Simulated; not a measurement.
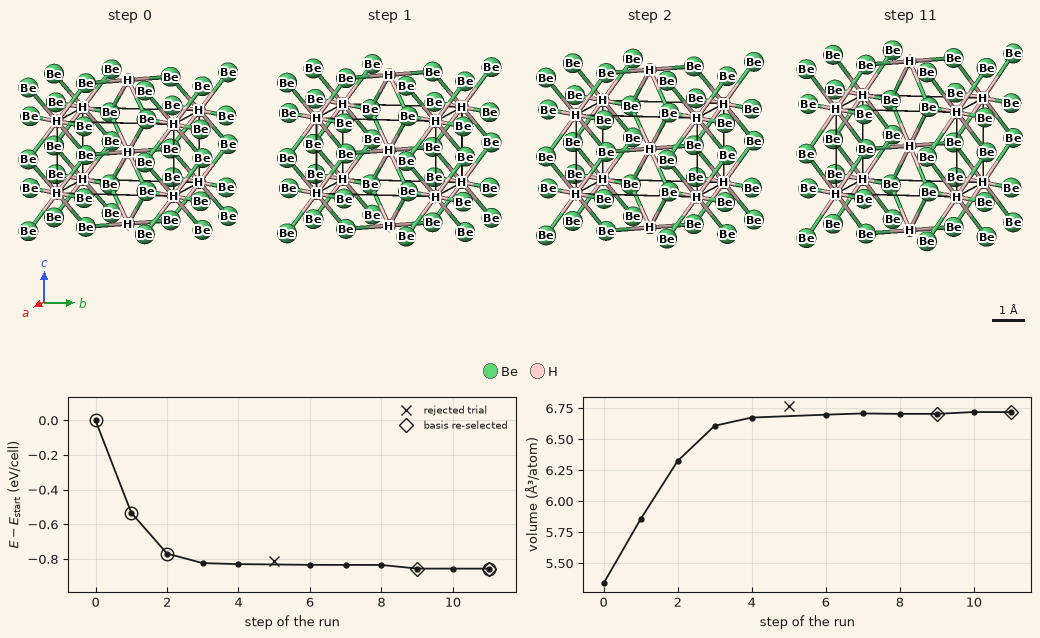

Frames of a relaxation of solid Be2H (set up in P4_2/mnm) (coarse preliminary run), marked on the history of the run. The picture is a ball-and-stick view of the cell of the calculation, seen slightly off an axis.

Case: 2 H put on empty site 1 of 1 host cells, relaxed.

All numbers below come from DFT PBE, scalar-relativistic, plane waves, PAW. Settings: plane-wave cutoff 420 eV; k-point mesh 6 × 6 × 8; occupations gaussian; smearing width 0.1 eV; no spin polarisation; cell and atoms relaxed; force threshold 0.0325 eV/Å; at most 70 steps.

> What happens along the run?

The energy falls by 0.855 eV per cell of the calculation in 8 accepted moves (11 points after the start). The largest force component goes from 0.24 to 0.00014 eV/Å. Pressure: 34.36 GPa at the start and 0.12 GPa at the end. The line search rejected the trial step at point 5 of the run, counted from 0. At 2 points the geometry stayed and the basis and grid were re-selected for the new cell (energy shift of 21.0 meV per cell of the calculation at most each time). The atoms keep their places relative to the cell (all moves are under 0.005 Å). The volume changes by +25.9 %, with a = b 3.752 → 3.882 Å (+3.5 %), c 2.275 → 2.675 Å (+17.6 %). Near-neighbour distances that change, for instance: Be–H 1.565 → 1.740 Å, Be–H 1.579 → 1.633 Å. The space group stays P4_2/mnm (No. 136). Cost: 6.9 s on 2 threads of Arm Neoverse V2, with other jobs on the host, peak memory 0.3 GiB. Energy changes below include the shifts from bases selected anew. From step 0 to 1: volume +9.7 %, energy −0.532 eV per cell of the calculation. From step 1 to 2: volume +8.0 %, energy −0.236 eV per cell of the calculation. From step 2 to 11: volume +6.2 %, energy −86.9 meV per cell of the calculation.

```json
{"step": "0", "E − E(0), meV/atom": "0.00", "largest force component, eV/Å": "0.2445", "pressure, GPa": "34.36", "volume, Å³/atom": "5.338", "note": ""}
{"step": "1", "E − E(0), meV/atom": "-88.71", "largest force component, eV/Å": "0.1535", "pressure, GPa": "17.10", "volume, Å³/atom": "5.856", "note": ""}
{"step": "2", "E − E(0), meV/atom": "-127.99", "largest force component, eV/Å": "0.0440", "pressure, GPa": "5.92", "volume, Å³/atom": "6.325", "note": ""}
{"step": "3", "E − E(0), meV/atom": "-137.17", "largest force component, eV/Å": "0.0028", "pressure, GPa": "0.96", "volume, Å³/atom": "6.610", "note": ""}
{"step": "4", "E − E(0), meV/atom": "-138.14", "largest force component, eV/Å": "0.0026", "pressure, GPa": "0.17", "volume, Å³/atom": "6.676", "note": ""}
{"step": "5", "E − E(0), meV/atom": "-135.34", "largest force component, eV/Å": "0.0162", "pressure, GPa": "-0.72", "volume, Å³/atom": "6.772", "note": "rejected"}
{"step": "6", "E − E(0), meV/atom": "-138.82", "largest force component, eV/Å": "0.0012", "pressure, GPa": "0.03", "volume, Å³/atom": "6.699", "note": ""}
{"step": "7", "E − E(0), meV/atom": "-138.88", "largest force component, eV/Å": "0.0021", "pressure, GPa": "0.01", "volume, Å³/atom": "6.709", "note": ""}
{"step": "8", "E − E(0), meV/atom": "-138.94", "largest force component, eV/Å": "0.0004", "pressure, GPa": "0.01", "volume, Å³/atom": "6.706", "note": ""}
{"step": "9", "E − E(0), meV/atom": "-142.43", "largest force component, eV/Å": "0.0014", "pressure, GPa": "0.31", "volume, Å³/atom": "6.706", "note": "same geometry, new basis"}
{"step": "10", "E − E(0), meV/atom": "-142.46", "largest force component, eV/Å": "0.0001", "pressure, GPa": "0.12", "volume, Å³/atom": "6.720", "note": ""}
{"step": "11", "E − E(0), meV/atom": "-142.47", "largest force component, eV/Å": "0.0001", "pressure, GPa": "0.12", "volume, Å³/atom": "6.720", "note": "same geometry, new basis"}
```
